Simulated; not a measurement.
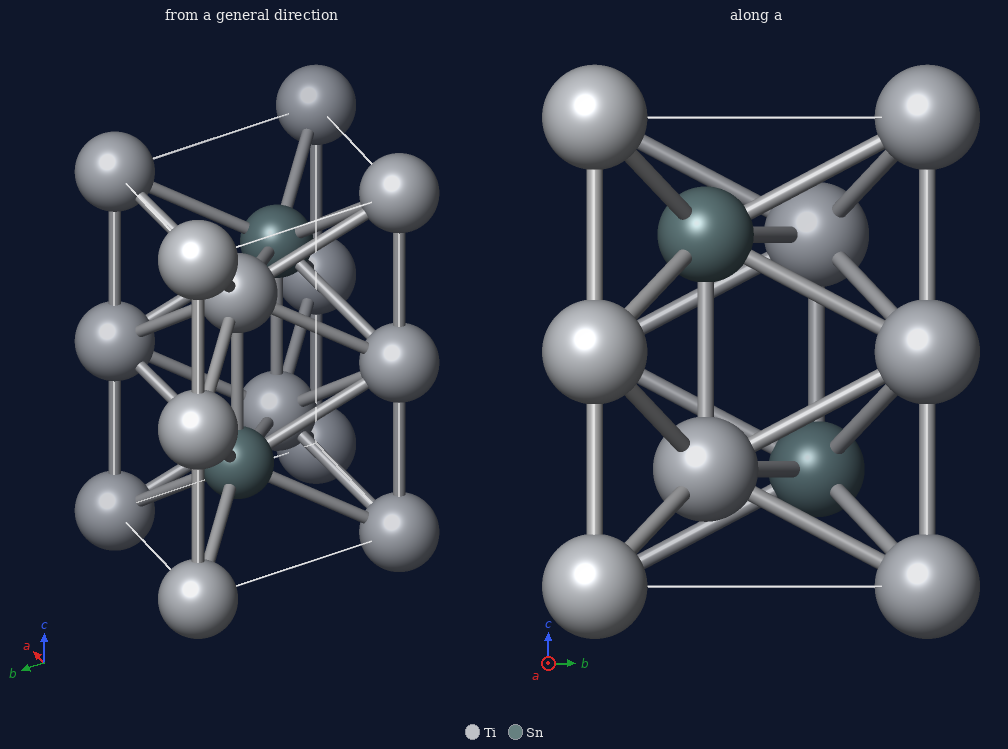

Ball-and-stick drawing of the structure, looking from a general direction and along the a axis. Atoms at the boundary of the conventional unit cell (the box) are drawn once for each face, edge or corner they touch.

Cell constants: a = 4.636 Å, b = 4.636 Å, c = 5.659 Å, α = 90.00°, β = 90.00°, γ = 120.00°.

**Formula?**

Ti$_{2}$Sn. The cell holds 4 Ti, 2 Sn, counting shared atoms by their share.

**Determine the space group.**

P6_3/mmc (No. 194), with Ti on 2d, Ti on 2a and Sn on 2c.

**Which known structure type is this?**

Ni₂In type.

The initial geometry was a structure as deposited in the Crystallography Open Database. The cell was then strained or its atoms displaced on purpose. It was run through an electronic-structure code as a DFT input.

At this level of theory the run's own cell isn't at rest (compressed, at 5 GPa), so its distances can differ from those at equilibrium, the more so the softer the solid.

Cost: a run of the calculation behind this (6 atoms in its input, 3 SCF iterations) needed 55 s of wall time on one thread of Intel Xeon 6975P-C (Granite Rapids), with a peak memory of 0.88 GiB. The host was shared, so the time is rough. The program was a development build.
